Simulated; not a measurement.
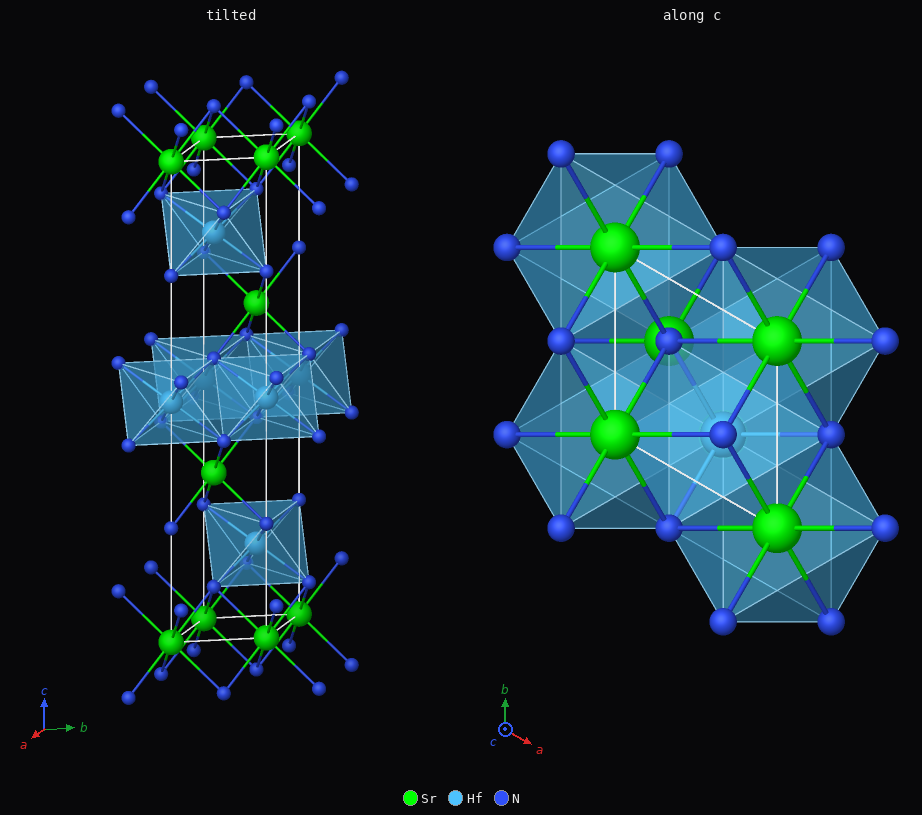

The image is a polyhedral drawing of a crystal, viewed slightly off an axis and along the c axis. The conventional unit cell is drawn as a box. Some neighbours outside the box are added.

SrHfN2, space group R-3m (No. 166), a = 3.55 Å, b = 3.55 Å, c = 18.24 Å, α = 90.00°, β = 90.00°, γ = 120.00°.

Setup: DFT r2SCAN, scalar-relativistic, plane waves, PAW; plane waves up to 500 eV, k-points about 0.17 Å⁻¹ apart, Gaussian smearing of 0.05 eV, no spin polarisation.

Metal or not?

Answer. A semiconductor at this level, with a gap of 0.88 eV on the k-mesh (the true edges may lie between mesh points, so the gap can be somewhat smaller).

Give the pressure and its sign.

Answer. The computed pressure is -19.9 GPa (stretched: it would shrink). The stress isn't hydrostatic: its largest component is 21.4 GPa in size.

Source of the structure: a structure listed in the Materials Project. The cell was then strained or its atoms displaced on purpose. The program was used for an electronic-structure calculation on it.

At this level of theory the cell isn't at rest (stretched, at -20 GPa and forces up to 1.7 eV/Å), so its distances can differ from those at equilibrium, the more so the softer the solid.

Timing: the r2SCAN single point behind this (4 atoms in its input) took 1.9 min of wall time on one thread (processor not recorded). Command: `dft run input.yaml --threads 1 --pin off --max-ram 1331MiB --backend cpu --events-out ev --progress --plain --runs-dir out`. The program was a development build.
